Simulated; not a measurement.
Hf2S (slab)

```yaml
crystal:
  lattice:
    - [3.38818, 0.00000, 0.00000]
    - [-1.69409, 2.93425, 0.00000]
    - [0.00000, 0.00000, 36.84646]
  atoms:
    - { symbol: S, position: [0.00000, 0.00000, 0.20686] }
    - { symbol: Hf, position: [0.66667, 0.33333, 0.24849] }
    - { symbol: Hf, position: [0.33333, 0.66667, 0.31629] }
    - { symbol: S, position: [0.00000, 0.00000, 0.36373] }
    - { symbol: Hf, position: [0.33333, 0.66667, 0.41113] }
    - { symbol: Hf, position: [0.66667, 0.33333, 0.47580] }
    - { symbol: S, position: [0.00000, 0.00000, 0.52375] }
    - { symbol: Hf, position: [0.66667, 0.33333, 0.57179] }
    - { symbol: Hf, position: [0.33333, 0.66667, 0.63590] }
    - { symbol: S, position: [0.00000, 0.00000, 0.68398] }
    - { symbol: Hf, position: [0.33333, 0.66667, 0.73318] }
    - { symbol: Hf, position: [0.66667, 0.33333, 0.79591] }
```

The SCF solution may not be the lowest one.

Method: DFT PBE, scalar-relativistic, plane waves, PAW.

Predict the valence pseudo-density and electron localisation function between the atoms.

Answer. Hf–S (2.49 Å): ρ at the midpoint is about 0.52 e/Å³; the ELF peaks at about 0.85 in the valence shell of S, 0.8 Å from its nucleus, and is about 0.40 at the midpoint.
Hf–S (2.62 Å): ρ is about 0.36 e/Å³ halfway; the ELF peaks at about 0.85 in the valence shell of S, 0.8 Å from its nucleus, and is about 0.30 at the midpoint; no shared electron pair shows on this line.
Hf–S (2.67 Å): ρ is about 0.33 e/Å³ halfway; the ELF peaks at about 0.85 in the valence shell of S, 0.8 Å from its nucleus, and is about 0.30 at the midpoint: no localised pair shows between them.

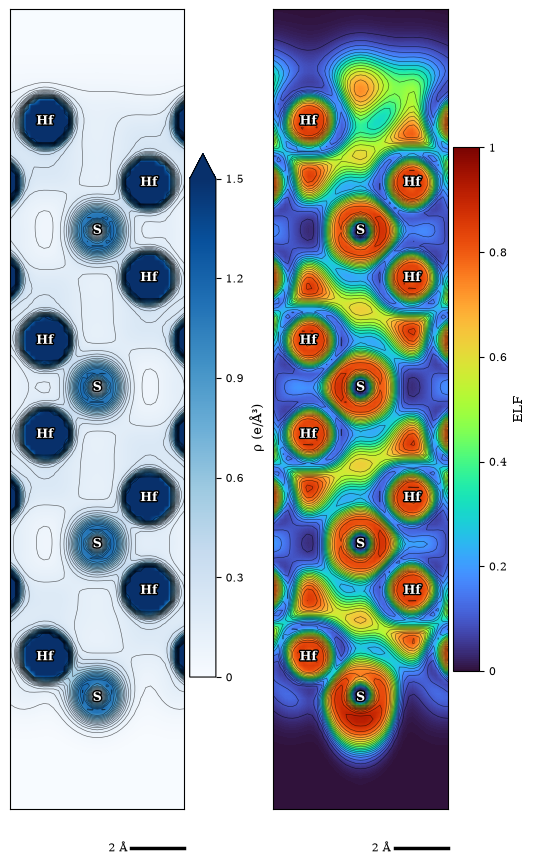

Computed valence pseudo-density and electron localisation function on the (110) plane of the calculation cell, a cut from vacuum to vacuum, in this order. 

The density is the valence pseudo-density of a PAW calculation; it isn't the true density close to the nuclei.

The PBE relaxation behind this (12 atoms in its input) took 29 min (wall time) on one thread of Intel Xeon at 2.5 GHz (Skylake/Cascade Lake), with a peak memory of 1.1 GiB. Launch command: `dft run input.yaml --threads 1 --pin off --max-ram 2560MiB --backend cpu --events-out ev --progress --plain --runs-dir out`. The host was shared with other jobs. The program was a development build.
